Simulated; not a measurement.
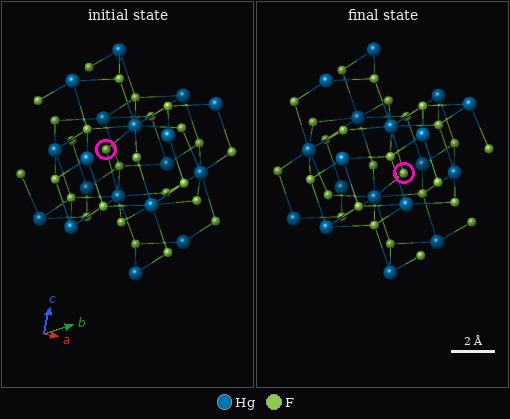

The two relaxed end points of a path for a defect cell of composition Hg₈F₁₅ (cell charge +1) with an F vacancy (23 atoms in the cell). A ball-and-stick model of the atoms within 5.4 Å of the middle of the path, seen slightly off an axis. The moving atom is ringed, with any periodic copies. Bonds to atoms that aren't drawn are left out.

These are results of DFT PBE+D3(BJ), scalar-relativistic, plane waves, PAW, not measurements.

Run with plane-wave cutoff 420 eV; k-point mesh 4 × 4 × 4; Gaussian smearing 0.05 eV; 7 movable images; climbing image from the first iteration; force threshold 0.05 eV/Å; iteration limit 60.

Start:
```
CELL_PARAMETERS angstrom
5.60714 0.00000 5.60714
5.60714 5.60714 0.00000
0.00000 5.60714 5.60714
ATOMIC_POSITIONS crystal
Hg 0.49909 0.49909 0.00273
Hg 0.50959 0.99680 0.99680
Hg 0.99680 0.50959 0.99680
Hg 0.99680 0.99680 0.99680
Hg 0.49909 0.49909 0.49909
Hg 0.49909 0.00273 0.49909
Hg 0.00273 0.49909 0.49909
Hg 0.99680 0.99680 0.50959
F 0.12622 0.62378 0.12622
F 0.62378 0.12622 0.12622
F 0.62378 0.62378 0.12622
F 0.12622 0.12622 0.62378
F 0.12622 0.62378 0.62378
F 0.62378 0.12622 0.62378
F 0.62500 0.62500 0.62500
F 0.37500 0.37500 0.37500
F 0.35949 0.89051 0.35949
F 0.89051 0.35949 0.35949
F 0.89051 0.89051 0.35949
F 0.35949 0.35949 0.89051
F 0.35949 0.89051 0.89051
F 0.89051 0.35949 0.89051
F 0.87500 0.87500 0.87500
```

End:
```
CELL_PARAMETERS angstrom
5.60714 0.00000 5.60714
5.60714 5.60714 0.00000
0.00000 5.60714 5.60714
ATOMIC_POSITIONS crystal
Hg 0.50091 0.50091 0.00091
Hg 0.50091 0.99727 0.00091
Hg 0.99727 0.50091 0.00091
Hg 0.00320 0.00320 0.99041
Hg 0.50091 0.50091 0.49727
Hg 0.49041 0.00320 0.50320
Hg 0.00320 0.49041 0.50320
Hg 0.00320 0.00320 0.50320
F 0.10949 0.64051 0.14051
F 0.64051 0.10949 0.14051
F 0.62500 0.62500 0.12500
F 0.12500 0.12500 0.62500
F 0.10949 0.64051 0.60949
F 0.64051 0.10949 0.60949
F 0.64051 0.64051 0.60949
F 0.37622 0.37622 0.37378
F 0.37622 0.87378 0.37378
F 0.87378 0.37622 0.37378
F 0.10949 0.10949 0.14051
F 0.37500 0.37500 0.87500
F 0.37622 0.87378 0.87622
F 0.87378 0.37622 0.87622
F 0.87378 0.87378 0.87622
```

What barrier does the band find between them, and by what path?

The barrier is about 0.225 eV in both directions, with image 4 at the top; the ends have the same energy. It is a vacancy jump: a nearby atom moves into the empty site and leaves its own site empty. An F atom travels furthest, 2.46 Å from end to end, along [1 1 −1], on a straight line. At the highest image its nearest neighbour (Hg) is 2.16 Å away, against 2.36 Å at the start, and the surrounding atoms stand up to 0.13 Å off the mean of their end positions. The band converged in 5 iterations, with a climbing image at the top.

Energies of the converged images:

```
image  path (Å)  E (eV)
    0      0.00   0.000
    1      0.32   0.021
    2      0.65   0.090
    3      0.97   0.181
    4      1.30   0.225
    5      1.62   0.181
    6      1.95   0.090
    7      2.27   0.021
    8      2.59   0.000
```

The geometry at the top of the path:

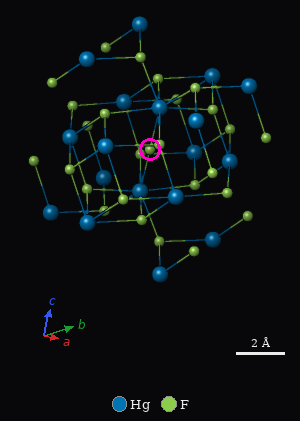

Limits of the set-up: the periodic images lie only 7.9 Å apart, so the values are limited by the cell's size; the cell is charged, on a uniform background, and energies carry no finite-size correction.

The run took 38 min on 4 threads of Arm Neoverse V1, with other jobs on the host, peak memory 7.3 GiB.
